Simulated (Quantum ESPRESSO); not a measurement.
**C: 7 runs along one coordinate**

System: C (C2/m, 2 atoms in the cell).
Method: Kohn-Sham DFT of a periodic cell, PBE, SSSP 1.3 efficiency PBE, no spin polarisation (Quantum ESPRESSO 7.5).

The 7 runs differ only in the geometry, by an even scaling of the cell at fixed fractional positions. The structure derives from a Materials Project entry.

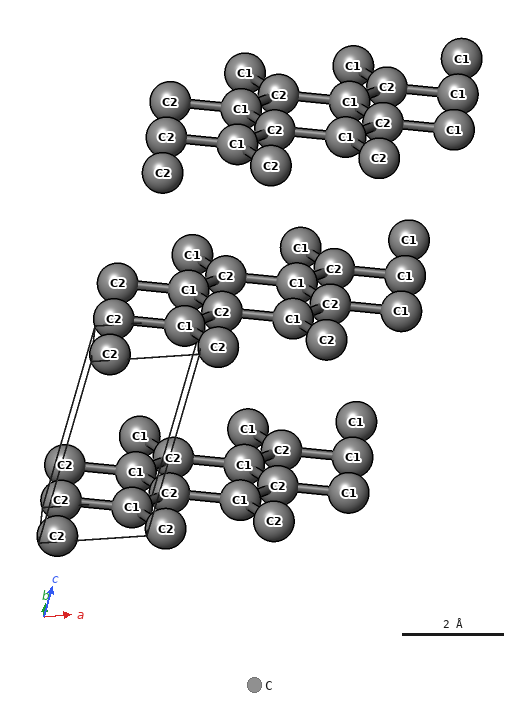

Figure 1. The structure of run 4 (ball-and-stick view of the reduced cell, repeated 3 × 3 × 2, seen at an oblique angle; atoms are numbered from 1 in the order of the input).

### Input of run 4
```
&CONTROL
  calculation = 'scf'
  prefix = 'pwscf'
  outdir = './tmp'
  pseudo_dir = './pseudo'
  tprnfor = .true.
  tstress = .true.
  disk_io = 'nowf'
/
&SYSTEM
  ibrav = 0
  nat = 2
  ntyp = 1
  ecutwfc = 55
  ecutrho = 440
  nbnd = 9
  occupations = 'smearing'
  smearing = 'fd'
  degauss = 0.00367493
/
&ELECTRONS
  conv_thr = 4d-10
  electron_maxstep = 120
  mixing_beta = 0.5
/
ATOMIC_SPECIES
C     12.0110 C.pbe-n-kjpaw_psl.1.0.0.UPF
CELL_PARAMETERS angstrom
   2.1273203072   -1.2282824400    0.0000000000
   2.1273203072    1.2282824400    0.0000000000
  -1.3790696309    0.0000000000    3.5028300786
ATOMIC_POSITIONS crystal
C      0.1666444700    0.1666444700    0.9999069600
C      0.8333555300    0.8333555300    0.0000930400
K_POINTS automatic
13 13 8 0 0 0
```

Command:
```bash
OMP_NUM_THREADS=1 pw.x -in pw.in > pw.out
```

Lattice vectors (Å) and fractional positions of run 4:
```
   2.127320   -1.228282    0.000000
   2.127320    1.228282    0.000000
  -1.379070    0.000000    3.502830
C   0.166644  0.166644  0.999907
C   0.833356  0.833356  0.000093
```

Run 3 differs from it as follows:
```diff
-   2.1273203072   -1.2282824400    0.0000000000
-   2.1273203072    1.2282824400    0.0000000000
-  -1.3790696309    0.0000000000    3.5028300786
+   2.1130425595   -1.2200386853    0.0000000000
+   2.1130425595    1.2200386853    0.0000000000
+  -1.3698138511    0.0000000000    3.4793204435
```

### Results, with one run withheld

| run | volume per atom (Å³) | free energy per atom, from the lowest run given (meV) | pressure (GPa) | gap on the mesh (eV) |
| --- | --- | --- | --- | --- |
| 1 | 8.604 | 46.73 | 23.01 | 0.95 |
| 2 | 8.787 | 24.27 | 16.04 | 0.94 |
| 3 | 8.970 | ? | ? | ? |
| 4 | 9.153 | 1.54 | 3.87 | 0.93 |
| 5 | 9.336 | 0.00 | −1.44 | 0.92 |
| 6 | 9.519 | 4.28 | −6.28 | 0.92 |
| 7 | 9.702 | 13.83 | −10.71 | 0.91 |

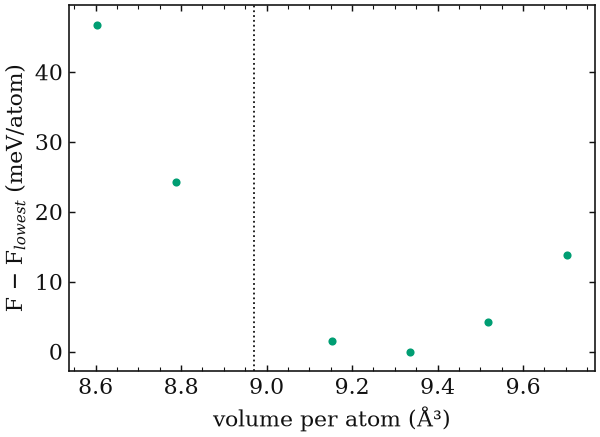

Figure 2. Free energy per atom of the runs given; the dotted line marks run 3.

What should run 3 give?

A cubic polynomial in V^(−2/3) (the Birch–Murnaghan form), fitted to the 6 runs given, misses them by at most 0.01 meV per atom. With x = V^(−2/3) − 0.22826 Å⁻², it reads F = 1.1464 + 1329.3 x + 3.3388e+05 x² − 2.9651e+05 x³ (meV per atom). At run 3 it gives 9.43 meV per atom, and the run itself gives 9.43. The slope of the fit gives a pressure −dF/dV of 9.86 GPa there, and the run prints 9.68 GPa. The two needn't agree exactly: the fit is approximate, and the printed stress carries an error of its own. The fit has its minimum at 9.291 Å³ per atom, where V d²F/dV² gives 263 GPa. Cell shape and fractional positions are held, so this is the stiffness under even scaling; the relaxed bulk modulus wasn't computed. The gap on the mesh goes, without turning, from 0.95 eV in run 1 to 0.91 eV in run 7; run 3 has 0.94 eV. These are gaps of this functional on this mesh, which can miss the band edges; they aren't the measured gap.

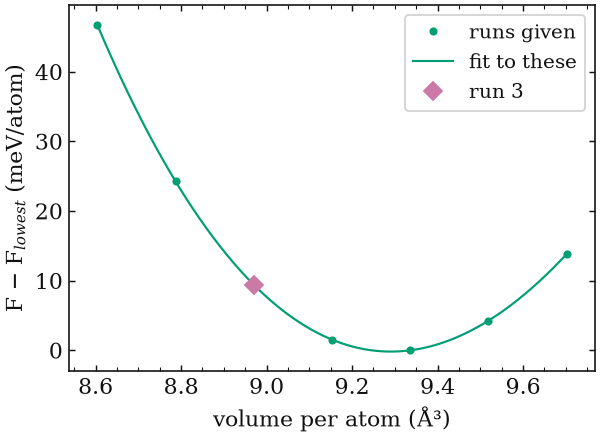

Figure 3. The fit and the withheld run.

### Some lines of the output (run 3)
```
[...]
     unit-cell volume          =     121.0606 (a.u.)^3
     number of k points=   371  Fermi-Dirac smearing, width (Ry)=  0.0037
     total energy              =     -36.87619046 Ry
     total energy              =     -36.88215706 Ry
     total energy              =     -36.88502801 Ry
     total energy              =     -36.88506075 Ry
     total energy              =     -36.88506843 Ry
     total energy              =     -36.88506853 Ry
     the Fermi energy is     6.9068 ev
!    total energy              =     -36.88506855 Ry
     The total energy is F=E-TS. E is the sum of the following terms:
     Computing stress (Cartesian axis) and pressure
          total   stress  (Ry/bohr**3)                   (kbar)     P=       96.80
```

Cost: 7 timed runs behind this (PBE single point; inputs of 2 atoms) took 33 to 34 s of wall time each (median 33 s), on one thread of Arm Neoverse V1. The hosts were shared with other jobs.
